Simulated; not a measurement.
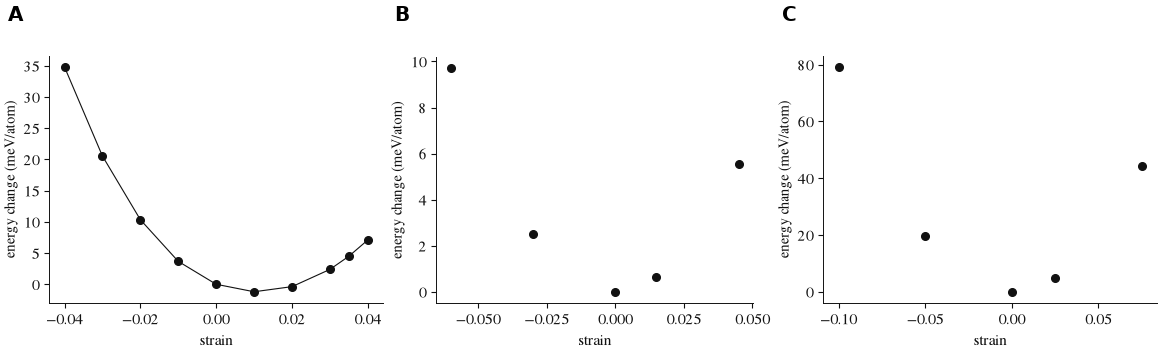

Each panel shows the energy change against strain for one of these solids: Al₂Cu, P4/mmm (No. 123), 15.9 Å³/atom, strain pattern [0, 0, 0, 0, 0, 1]; Mo, P6/mmm (No. 191), 16.6 Å³/atom, strain pattern [1, 0, 0, 0, 0, 0]; SnO₂, P4_2/mnm (No. 136), 12.1 Å³/atom, strain pattern [0, 0, 0, 0, 0, 1].

Computed with an electronic-structure code: homogeneous strain of a crystal along one Voigt pattern with engineering shear, fractional coordinates fixed, by plane-wave density functional theory with PAW datasets, free energies less that of the undisturbed cell, pressure positive in compression; scalar-relativistic. Level: r2SCAN, no spin polarisation.

> Which panel belongs to which solid?

A is Mo (energy change from −1.20 meV/atom to 34.81 meV/atom); B is Al₂Cu (energy change from 0.00 meV/atom to 9.70 meV/atom); C is SnO₂ (energy change from 0.00 meV/atom to 79.18 meV/atom).

For Mo, limits of the calculation: reference crystal is not relaxed.

Cost: 20 of the runs behind this (r2SCAN single point) took 7.8 to 93 s of wall time each (median 45 s), on 1 to 2 threads of AMD EPYC 7R43 (Zen 3) or Intel Xeon at 2.5 GHz (Skylake/Cascade Lake). The hosts were shared, so the times are rough. The program was a development build.
